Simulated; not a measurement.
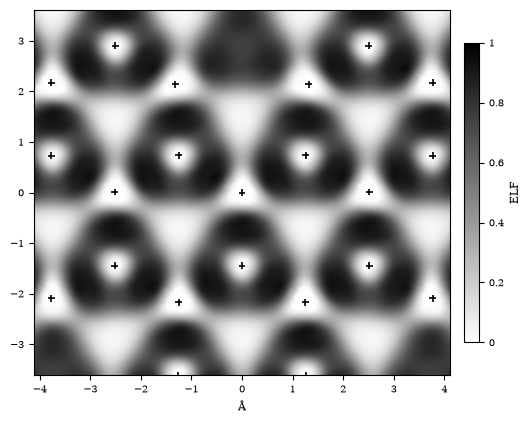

The ELF on a plane through atoms (crosses mark nuclei in the plane).

The calculation used DFT PBE, scalar-relativistic, plane waves, PAW.

Candidates:
A. VPbO₃, a = 3.80 Å, b = 3.80 Å, c = 5.02 Å, α = 90.00°, β = 90.00°, γ = 90.00°. Space group P4mm; spin-polarised.
B. B₁₉N₁₈ (cell charge +3, with a compensating background) (cell with a defect), a = 7.54 Å, b = 7.54 Å, c = 8.34 Å, α = 90.00°, β = 90.00°, γ = 120.00°. 

Question: Which system is this?

Answer: Candidate B: B₁₉N₁₈ on the (001) plane of the calculation cell, which holds B and N. B–N (1.42 Å): the ELF peaks at about 0.95 between the atoms, as expected for a polar covalent bond. B–N (1.45 Å): the ELF peaks at about 0.95 between the atoms, as expected for a shared but strongly polarised pair.

Wall times: PBE relaxation (37 atoms), 1.7 min on 4 threads of Intel Xeon 6975P-C (Granite Rapids); PBE cell relaxation (5 atoms), 4.7 min on one thread of Arm Neoverse V1. This isn't a like-for-like benchmark. The hosts were shared, and the program was a development build.
